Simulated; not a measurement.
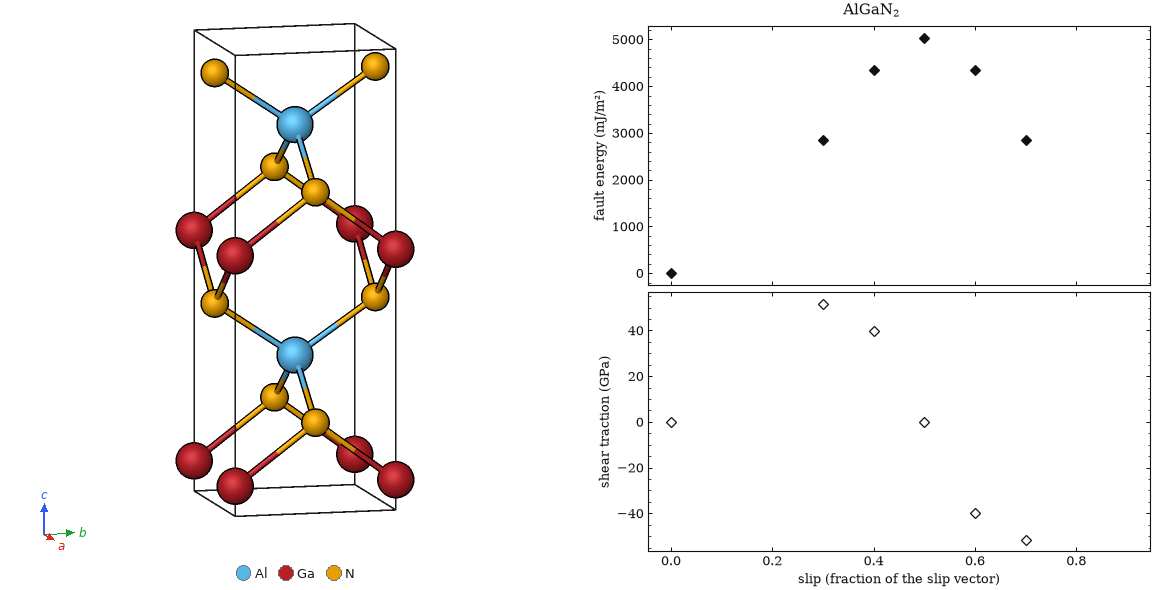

The plot gives the computed fault energy and shear traction against slip for AlGaN₂, space group P-4m2 (No. 115). The cell is drawn beside the plot.

Starting cell:
```xyz
8
Lattice="-3.1409 0.0000 0.0000 0.0000 -3.1409 0.0000 0.0000 0.0000 8.8477" Properties=species:S:1:pos:R:3 pbc="T T T"
Al   -1.5704   -1.5704    7.2148
Al   -1.5704   -1.5704    2.7910
Ga    0.0000    0.0000    5.0029
Ga    0.0000    0.0000    0.5791
N    -1.5704    0.0000    8.2689
N    -1.5704    0.0000    3.8450
N     0.0000   -1.5704    6.1608
N     0.0000   -1.5704    1.7370
```

How it was computed, with an electronic-structure code: rigid slide of a crystal across a plane by tilting cell vector c, one fault a cell, unrelaxed, by plane-wave density functional theory with PAW datasets, free energies less that of the undisturbed cell; scalar-relativistic. Level: LDA, no spin polarisation.

```tsv
setting	value
wave cutoff	420 eV
k mesh	7×7×3
occupations	Gaussian
smearing width	0.05 eV
k shift	(0, 0, 0) (mesh steps)
start	as given
height of the cut	0 (fraction of cell vector c)
slip vector	(0, 1) (multiples of cell vectors a and b)
```

The points at slip 0.6, 0.7, 0.8 and 0.9 follow from computed ones by symmetry.

The points at slip 0.1, 0.2, 0.8 and 0.9 are left out of the plot. What values does the calculation give there?

| slip (fraction of the slip vector) | fault energy (mJ/m²) | shear traction (GPa) |
| --- | --- | --- |
| 0.1 | 339.6 | 22 |
| 0.2 | 1344.1 | 42 |
| 0.8 | 1344.1 | −42 |
| 0.9 | 339.6 | −22 |

Note: odd k mesh can miss points on the zone edge; reference crystal is not relaxed.

Time and hardware: 6 of the runs behind this (LDA single point; inputs of 8 atoms) took 1.8 to 3.8 s of wall time each (median 3.2 s), on 2 threads of Intel Xeon 6975P-C (Granite Rapids). Launch command: `dft run input.yaml --threads 2 --pin off --max-ram 5120MiB --backend cpu --events-out ev --progress --plain --runs-dir out`. The hosts were shared with other jobs. The program was a development build.
